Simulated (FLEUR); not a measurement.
# MnRh (Pm-3m) in FLEUR: a series of runs

One crystal, MnRh, is run at these levels: SCAN; tasks: band structure, equation of state.

All numbers are computed with FLEUR MaX-R8.1 (later development tree); they aren't measurements. Logs are shortened: lines on timing, memory, paths and dates and some standing lists are left out, and cuts for length are marked.

### 1 The structure

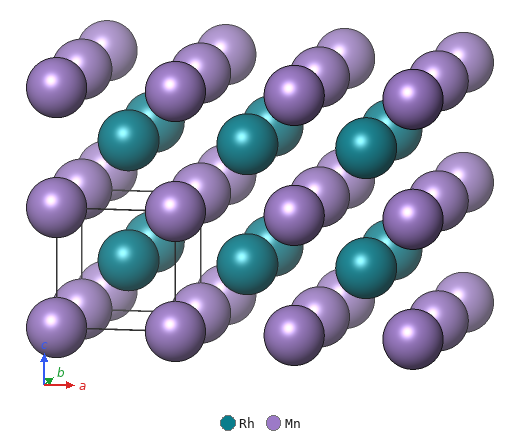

The structure, seen slightly off an axis (rhodium blue, manganese light purple).

### 2 Band structure, SCAN, collinear spin, ferromagnetic start

inp.xml

```xml
<?xml version="1.0" encoding="UTF-8" standalone="no"?>
<fleurInput fleurInputVersion="0.39">
   <comment>
      MnRh                                                                                                
   </comment>
   <calculationSetup>
      <cutoffs Kmax="4.62" Gmax="14.3" GmaxXC="14.3" numbands="0"/>
      <scfLoop itmax="80" minDistance="0.0001" maxIterBroyd="30" imix="Anderson" alpha="0.05" precondParam="0.0" spinf="2.0" sdNocoIR="T"/>
      <coreElectrons ctail="F" frcor="F" kcrel="0" coretail_lmax="0"/>
      <xcFunctional name="LibXC" relativisticCorrections="F">
         <LibXCName exchange="mgga_x_scan" correlation="mgga_c_scan"/>
         <AuxGGA exchange="117" correlation="130"/>
      </xcFunctional>
      <magnetism jspins="2"/>
      <soc l_soc="F" theta="0.0" phi="0.0" spav="F"/>
      <expertModes spex="0" secvar="F"/>
      <geometryOptimization l_f="F" forcealpha="1.0" forcemix="BFGS" epsdisp="0.00001" epsforce="0.00001"/>
      <ldaU l_linMix="F" mixParam="0.05" spinf="1.0"/>
   </calculationSetup>
   <cell>
      <bzIntegration valenceElectrons="32.0" mode="hist" fermiSmearingEnergy="0.00183747">
         <kPointListSelection listName="default-1"/>
         <!-- k-points included here -->
         <xi:include xmlns:xi="http://www.w3.org/2001/XInclude" href="kpts.xml"> </xi:include>
      </bzIntegration>
      <!-- symmetry operations included here -->
[... 37 lines left out ...]
         <lo type="SCLO" l="0" n="3" eDeriv="0"/>
         <lo type="SCLO" l="1" n="3" eDeriv="0"/>
         <lo type="SCLO" l="1" n="3" eDeriv="1"/>
         <lo type="SCLO" l="2" n="3" eDeriv="2"/>
         <lo type="SCLO" l="3" n="4" eDeriv="2"/>
      </species>
   </atomSpecies>
   <atomGroups>
      <atomGroup species="Rhodium (R.601">
         <relPos label="                   1">1.000/2.000 1.000/2.000 1.000/2.000</relPos>
         <force calculate="T" relaxXYZ="TTT"/>
      </atomGroup>
      <atomGroup species="Manganese 4.000">
         <relPos label="                   2">.0000000000 .0000000000 .0000000000</relPos>
         <force calculate="T" relaxXYZ="TTT"/>
      </atomGroup>
   </atomGroups>
   <output dos="F" band="F" slice="F">
      <checks vchk="F" cdinf="F"/>
      <bandDOS minEnergy="-.5*Htr" maxEnergy="0.5*Htr" sigma="0.015" storeEVData="T"/>
      <vacuumDOS vacdos="F" integ="F" star="F" nstars="0" locx1="0.0" locy1="0.0" locx2="0.0" locy2="0.0" nstm="0" tworkf="0.0"/>
      <unfoldingBand unfoldBand="F" supercellX="1" supercellY="1" supercellZ="1"/>
      <plotting iplot="0" polar="F">
         <plot TwoD="T" vec1="  1.0  0.0  0.0" vec2="  0.0  1.0  0.0" vec3="  0.0  0.0  1.0" zero="  0.0  0.0  0.0" file="plot"/>
      </plotting>
      <chargeDensitySlicing numkpt="0" minEigenval="0.0" maxEigenval="0.0" nnne="0" pallst="F"/>
      <specialOutput eonly="F"/>
      <moessbauerParams electricFieldGradient="T" isomerShift="T" coreHyperfine="T" valenceHyperfine="T"/>
      <magneticCircularDichroism mcd="F" energyLo="-10.0" energyUp="0.0"/>
   </output>
  <!-- We include the file relax.xml here to enable relaxations (see documentation) -->
  <xi:include xmlns:xi="http://www.w3.org/2001/XInclude" href="relax.xml"> <xi:fallback/> </xi:include>
</fleurInput>
```

crystal.txt

```
MnRh
&input cartesian=F /
3.0440000000  0.0000000000  0.0000000000
0.0000000000  3.0440000000  0.0000000000
0.0000000000  0.0000000000  3.0440000000
1.8897261246
1.0 1.0 1.0

2
45 0.5000000000  0.5000000000  0.5000000000 : 0.601
25 0.0000000000  0.0000000000  0.0000000000 : 4.000

&kpt div1=9 div2=9 div3=9 gamma=T /
```

inp.xml (bands)

```
<?xml version="1.0" encoding="UTF-8" standalone="no"?>
<fleurInput fleurInputVersion="0.39">
   <comment>
      MnRh                                                                                                
   </comment>
   <calculationSetup>
      <cutoffs Kmax="4.62" Gmax="14.3" GmaxXC="14.3" numbands="0"/>
      <scfLoop itmax="80" minDistance="0.0001" maxIterBroyd="30" imix="Anderson" alpha="0.05" precondParam="0.0" spinf="2.0" sdNocoIR="T"/>
      <coreElectrons ctail="F" frcor="F" kcrel="0" coretail_lmax="0"/>
      <xcFunctional name="LibXC" relativisticCorrections="F">
         <LibXCName exchange="mgga_x_scan" correlation="mgga_c_scan"/>
         <AuxGGA exchange="117" correlation="130"/>
      </xcFunctional>
      <magnetism jspins="2"/>
      <soc l_soc="F" theta="0.0" phi="0.0" spav="F"/>
      <expertModes spex="0" secvar="F"/>
      <geometryOptimization l_f="F" forcealpha="1.0" forcemix="BFGS" epsdisp="0.00001" epsforce="0.00001"/>
      <ldaU l_linMix="F" mixParam="0.05" spinf="1.0"/>
   </calculationSetup>
   <cell>
      <bzIntegration valenceElectrons="32.0" mode="hist" fermiSmearingEnergy="0.00183747">
         <kPointListSelection listName="path-1"/>
         <!-- k-points included here -->
         <xi:include xmlns:xi="http://www.w3.org/2001/XInclude" href="kpts.xml"> </xi:include>
      </bzIntegration>
      <!-- symmetry operations included here -->
      <xi:include xmlns:xi="http://www.w3.org/2001/XInclude" href="sym.xml"> </xi:include>
[... 36 lines left out ...]
         <lo type="SCLO" l="0" n="3" eDeriv="0"/>
         <lo type="SCLO" l="1" n="3" eDeriv="0"/>
         <lo type="SCLO" l="1" n="3" eDeriv="1"/>
         <lo type="SCLO" l="2" n="3" eDeriv="2"/>
         <lo type="SCLO" l="3" n="4" eDeriv="2"/>
      </species>
   </atomSpecies>
   <atomGroups>
      <atomGroup species="Rhodium (R.601">
         <relPos label="                   1">1.000/2.000 1.000/2.000 1.000/2.000</relPos>
         <force calculate="T" relaxXYZ="TTT"/>
      </atomGroup>
      <atomGroup species="Manganese 4.000">
         <relPos label="                   2">.0000000000 .0000000000 .0000000000</relPos>
         <force calculate="T" relaxXYZ="TTT"/>
      </atomGroup>
   </atomGroups>
   <output dos="F" band="T" slice="F">
      <checks vchk="F" cdinf="F"/>
      <bandDOS minEnergy="-.5*Htr" maxEnergy="0.5*Htr" sigma="0.015" storeEVData="T"/>
      <vacuumDOS vacdos="F" integ="F" star="F" nstars="0" locx1="0.0" locy1="0.0" locx2="0.0" locy2="0.0" nstm="0" tworkf="0.0"/>
      <unfoldingBand unfoldBand="F" supercellX="1" supercellY="1" supercellZ="1"/>
      <plotting iplot="0" polar="F">
         <plot TwoD="T" vec1="  1.0  0.0  0.0" vec2="  0.0  1.0  0.0" vec3="  0.0  0.0  1.0" zero="  0.0  0.0  0.0" file="plot"/>
      </plotting>
      <chargeDensitySlicing numkpt="0" minEigenval="0.0" maxEigenval="0.0" nnne="0" pallst="F"/>
      <specialOutput eonly="F"/>
      <moessbauerParams electricFieldGradient="T" isomerShift="T" coreHyperfine="T" valenceHyperfine="T"/>
      <magneticCircularDichroism mcd="F" energyLo="-10.0" energyUp="0.0"/>
   </output>
  <!-- We include the file relax.xml here to enable relaxations (see documentation) -->
  <xi:include xmlns:xi="http://www.w3.org/2001/XInclude" href="relax.xml"> <xi:fallback/> </xi:include>
</fleurInput>
```

Potentials or basis: all-electron, FLAPW.

Run with:

```bash
inpgen -f crystal.txt -profile fastHighL
# inp.xml edited to the form shown
fleur_MPI
fleur_MPI   # second run, on inp.xml (bands)
```

The program printed:

```text
Welcome to FLEUR        (www.flapw.de)
      MaX-Release 8.1          (www.max-centre.eu)
 func_ids         267         263         267         263
 MetaGGA potential functional detected - V_tau will be computed
 Auxiliary Potential for radial basis: exchange=         117  correlation=         130
The functional 'SCAN exchange of Sun, Ruzsinszky, and Perdew' is an exchange functional, it belongs to the 'MGGA' family and is defined in the reference(s):
[1] J. Sun, A. Ruzsinszky, and J. P. Perdew.,  Phys. Rev. Lett. 115, 036402 (2015)
The functional 'SCAN correlation of Sun, Ruzsinszky, and Perdew' is a correlation functional, it belongs to the 'MGGA' family and is defined in the reference(s):
[1] J. Sun, A. Ruzsinszky, and J. P. Perdew.,  Phys. Rev. Lett. 115, 036402 (2015)
 Using same functional for VXC and EXC

 ========== k-point set info ==========
 Selected k-point list: default-1
 k-point list type: mesh
 9 x 9 x 9
 Number of k points: 35

 ------------Calculation Setup---------------------------
 Number of MPI-tasks      :            1
 Number of PE/node        :            1
 Number of OMP-threads    :            1
 Most efficient MPI parallelization for:
           1           5           7          35
 Additional eigenvalue parallelization possible
 Number of basis functions:          398
 Approximate size of matrices (H+S) per k-point:         0.002 GB
 --------------------------------------------------------
The functional 'Hammer, Hansen, and Norskov' is an exchange functional, it belongs to the 'GGA' family and is defined in the reference(s):
[1] B. Hammer, L. B. Hansen, and J. K. Nørskov.,  Phys. Rev. B 59, 7413 (1999)
The functional 'Perdew, Burke & Ernzerhof' is a correlation functional, it belongs to the 'GGA' family and is defined in the reference(s):
[1] J. P. Perdew, K. Burke, and M. Ernzerhof.,  Phys. Rev. Lett. 77, 3865 (1996)
[2] J. P. Perdew, K. Burke, and M. Ernzerhof.,  Phys. Rev. Lett. 78, 1396 (1997)
 Using same functional for VXC and EXC
 Using auxiliary GGA potential for the first iteration of MetaGGA calculation.
 Reset of history
 Reset of history
 Iteration:     1   Distance:      40.18407607 me/bohr^3
The functional 'Hammer, Hansen, and Norskov' is an exchange functional, it belongs to the 'GGA' family and is defined in the reference(s):
[1] B. Hammer, L. B. Hansen, and J. K. Nørskov.,  Phys. Rev. B 59, 7413 (1999)
The functional 'Perdew, Burke & Ernzerhof' is a correlation functional, it belongs to the 'GGA' family and is defined in the reference(s):
[1] J. P. Perdew, K. Burke, and M. Ernzerhof.,  Phys. Rev. Lett. 77, 3865 (1996)
[2] J. P. Perdew, K. Burke, and M. Ernzerhof.,  Phys. Rev. Lett. 78, 1396 (1997)
 Using same functional for VXC and EXC
 Iteration:     2   Distance:      33.56464324 me/bohr^3
The functional 'Hammer, Hansen, and Norskov' is an exchange functional, it belongs to the 'GGA' family and is defined in the reference(s):
[1] B. Hammer, L. B. Hansen, and J. K. Nørskov.,  Phys. Rev. B 59, 7413 (1999)
The functional 'Perdew, Burke & Ernzerhof' is a correlation functional, it belongs to the 'GGA' family and is defined in the reference(s):
[1] J. P. Perdew, K. Burke, and M. Ernzerhof.,  Phys. Rev. Lett. 77, 3865 (1996)
[2] J. P. Perdew, K. Burke, and M. Ernzerhof.,  Phys. Rev. Lett. 78, 1396 (1997)
 Using same functional for VXC and EXC
 Iteration:     3   Distance:      31.33007974 me/bohr^3
The functional 'Hammer, Hansen, and Norskov' is an exchange functional, it belongs to the 'GGA' family and is defined in the reference(s):
[1] B. Hammer, L. B. Hansen, and J. K. Nørskov.,  Phys. Rev. B 59, 7413 (1999)
The functional 'Perdew, Burke & Ernzerhof' is a correlation functional, it belongs to the 'GGA' family and is defined in the reference(s):
[1] J. P. Perdew, K. Burke, and M. Ernzerhof.,  Phys. Rev. Lett. 77, 3865 (1996)
[2] J. P. Perdew, K. Burke, and M. Ernzerhof.,  Phys. Rev. Lett. 78, 1396 (1997)
 Using same functional for VXC and EXC
 Iteration:     4   Distance:      20.80768223 me/bohr^3
The functional 'Hammer, Hansen, and Norskov' is an exchange functional, it belongs to the 'GGA' family and is defined in the reference(s):
[1] B. Hammer, L. B. Hansen, and J. K. Nørskov.,  Phys. Rev. B 59, 7413 (1999)
The functional 'Perdew, Burke & Ernzerhof' is a correlation functional, it belongs to the 'GGA' family and is defined in the reference(s):
[1] J. P. Perdew, K. Burke, and M. Ernzerhof.,  Phys. Rev. Lett. 77, 3865 (1996)
[2] J. P. Perdew, K. Burke, and M. Ernzerhof.,  Phys. Rev. Lett. 78, 1396 (1997)
 Using same functional for VXC and EXC
 Iteration:     5   Distance:       8.99130228 me/bohr^3
The functional 'Hammer, Hansen, and Norskov' is an exchange functional, it belongs to the 'GGA' family and is defined in the reference(s):
[1] B. Hammer, L. B. Hansen, and J. K. Nørskov.,  Phys. Rev. B 59, 7413 (1999)
The functional 'Perdew, Burke & Ernzerhof' is a correlation functional, it belongs to the 'GGA' family and is defined in the reference(s):
[1] J. P. Perdew, K. Burke, and M. Ernzerhof.,  Phys. Rev. Lett. 77, 3865 (1996)
[2] J. P. Perdew, K. Burke, and M. Ernzerhof.,  Phys. Rev. Lett. 78, 1396 (1997)
 Using same functional for VXC and EXC
 Iteration:     6   Distance:       6.37012513 me/bohr^3
The functional 'Hammer, Hansen, and Norskov' is an exchange functional, it belongs to the 'GGA' family and is defined in the reference(s):
[1] B. Hammer, L. B. Hansen, and J. K. Nørskov.,  Phys. Rev. B 59, 7413 (1999)
The functional 'Perdew, Burke & Ernzerhof' is a correlation functional, it belongs to the 'GGA' family and is defined in the reference(s):
[1] J. P. Perdew, K. Burke, and M. Ernzerhof.,  Phys. Rev. Lett. 77, 3865 (1996)
[2] J. P. Perdew, K. Burke, and M. Ernzerhof.,  Phys. Rev. Lett. 78, 1396 (1997)
 Using same functional for VXC and EXC
[... 82 lines left out ...]
[2] J. P. Perdew, K. Burke, and M. Ernzerhof.,  Phys. Rev. Lett. 78, 1396 (1997)
 Using same functional for VXC and EXC
 Iteration:    19   Distance:       0.00161286 me/bohr^3
The functional 'Hammer, Hansen, and Norskov' is an exchange functional, it belongs to the 'GGA' family and is defined in the reference(s):
[1] B. Hammer, L. B. Hansen, and J. K. Nørskov.,  Phys. Rev. B 59, 7413 (1999)
The functional 'Perdew, Burke & Ernzerhof' is a correlation functional, it belongs to the 'GGA' family and is defined in the reference(s):
[1] J. P. Perdew, K. Burke, and M. Ernzerhof.,  Phys. Rev. Lett. 77, 3865 (1996)
[2] J. P. Perdew, K. Burke, and M. Ernzerhof.,  Phys. Rev. Lett. 78, 1396 (1997)
 Using same functional for VXC and EXC
 Iteration:    20   Distance:       0.00086485 me/bohr^3
The functional 'Hammer, Hansen, and Norskov' is an exchange functional, it belongs to the 'GGA' family and is defined in the reference(s):
[1] B. Hammer, L. B. Hansen, and J. K. Nørskov.,  Phys. Rev. B 59, 7413 (1999)
The functional 'Perdew, Burke & Ernzerhof' is a correlation functional, it belongs to the 'GGA' family and is defined in the reference(s):
[1] J. P. Perdew, K. Burke, and M. Ernzerhof.,  Phys. Rev. Lett. 77, 3865 (1996)
[2] J. P. Perdew, K. Burke, and M. Ernzerhof.,  Phys. Rev. Lett. 78, 1396 (1997)
 Using same functional for VXC and EXC
 Iteration:    21   Distance:       0.00012852 me/bohr^3
The functional 'Hammer, Hansen, and Norskov' is an exchange functional, it belongs to the 'GGA' family and is defined in the reference(s):
[1] B. Hammer, L. B. Hansen, and J. K. Nørskov.,  Phys. Rev. B 59, 7413 (1999)
The functional 'Perdew, Burke & Ernzerhof' is a correlation functional, it belongs to the 'GGA' family and is defined in the reference(s):
[1] J. P. Perdew, K. Burke, and M. Ernzerhof.,  Phys. Rev. Lett. 77, 3865 (1996)
[2] J. P. Perdew, K. Burke, and M. Ernzerhof.,  Phys. Rev. Lett. 78, 1396 (1997)
 Using same functional for VXC and EXC
 Iteration:    22   Distance:       0.00017145 me/bohr^3
The functional 'Hammer, Hansen, and Norskov' is an exchange functional, it belongs to the 'GGA' family and is defined in the reference(s):
[1] B. Hammer, L. B. Hansen, and J. K. Nørskov.,  Phys. Rev. B 59, 7413 (1999)
The functional 'Perdew, Burke & Ernzerhof' is a correlation functional, it belongs to the 'GGA' family and is defined in the reference(s):
[1] J. P. Perdew, K. Burke, and M. Ernzerhof.,  Phys. Rev. Lett. 77, 3865 (1996)
[2] J. P. Perdew, K. Burke, and M. Ernzerhof.,  Phys. Rev. Lett. 78, 1396 (1997)
 Using same functional for VXC and EXC
 Iteration:    23   Distance:       0.00003507 me/bohr^3

 ********************************************************************
 Run finished successfully
 Stop message:
   all done
 ********************************************************************
```

Run time: 2.2 min. Hardware: 1 thread of Arm Neoverse V1, shared host; peak memory 0.15 GiB.

What came out:

| Property | Result |
| --- | --- |
| Free energy | -161764.9886 eV |
| Band gap along the path | none (metal or under the smearing width) |
| Net moment | 4.12 μB per cell |
| Site moments | Rh +0.38; Mn +3.66 μB |
| Valence electrons inside the program's atomic spheres | Rh 15.86; Mn 13.11 (radii Rh 2.49, Mn 2.12 bohr) |

Levels at the corners of the path, in eV from the Fermi level:
Spin up:
```csv
point,band 14,band 15,band 16,band 17,band 18,band 19,band 20,band 21,band 22,band 23
Γ,-2.81,-1.42,-1.42,0.31,0.31,0.31,8.98,8.98,8.98,16.28
X,-2.44,-2.00,-2.00,-1.88,-0.77,-0.57,1.09,14.63,16.09,16.09
M,-1.61,-1.08,-0.31,0.53,0.53,0.67,0.67,7.37,8.19,15.71
Γ,-2.81,-1.42,-1.42,0.31,0.31,0.31,8.98,8.98,8.98,16.28
R,-3.40,-1.75,-1.75,-0.24,-0.24,8.02,8.32,8.32,8.32,9.84
X,-2.44,-2.00,-2.00,-1.88,-0.77,-0.57,1.09,14.63,16.09,16.09
M,-1.61,-1.08,-0.31,0.53,0.53,0.67,0.67,7.37,8.19,15.71
R,-3.40,-1.75,-1.75,-0.24,-0.24,8.02,8.32,8.32,8.32,9.84
```
Spin down:
| point | band 12 | band 13 | band 14 | band 15 | band 16 | band 17 |
| --- | --- | --- | --- | --- | --- | --- |
| Γ | -1.41 | -1.41 | -1.41 | 2.62 | 2.62 | 3.45 |
| X | -2.04 | -2.04 | -0.81 | 0.86 | 1.64 | 1.64 |
| M | -2.74 | 0.79 | 0.89 | 0.89 | 1.51 | 2.84 |
| Γ | -1.41 | -1.41 | -1.41 | 2.62 | 2.62 | 3.45 |
| R | -0.30 | -0.30 | -0.30 | 0.87 | 0.87 | 3.83 |
| X | -2.04 | -2.04 | -0.81 | 0.86 | 1.64 | 1.64 |
| M | -2.74 | 0.79 | 0.89 | 0.89 | 1.51 | 2.84 |
| R | -0.30 | -0.30 | -0.30 | 0.87 | 0.87 | 3.83 |

Core levels (eV from the Fermi level):
```tsv
atom	levels
1 Rh	1s1/2 -23023.6, 2s1/2 -3333.5, 2p1/2 -3085.6, 2p3/2 -2941.0, 3s1/2 -592.2, 3p1/2 -495.2, 3p3/2 -470.4, 3d3/2 -298.9, 3d5/2 -294.0
2 Mn	1s1/2 -6422.0, 2s1/2 -737.5, 2p1/2 -630.3, 2p3/2 -619.9
```

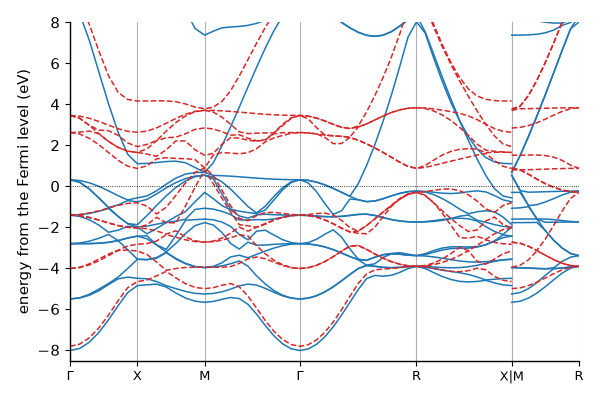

Bands along the path; spin up solid blue, spin down dashed red. Deeper bands lie below the picture.

Caveat: the meta-GGA is that of a development version, with a GGA for the radial functions and cores and without core tails.

(Continued in part 2 of 2.)
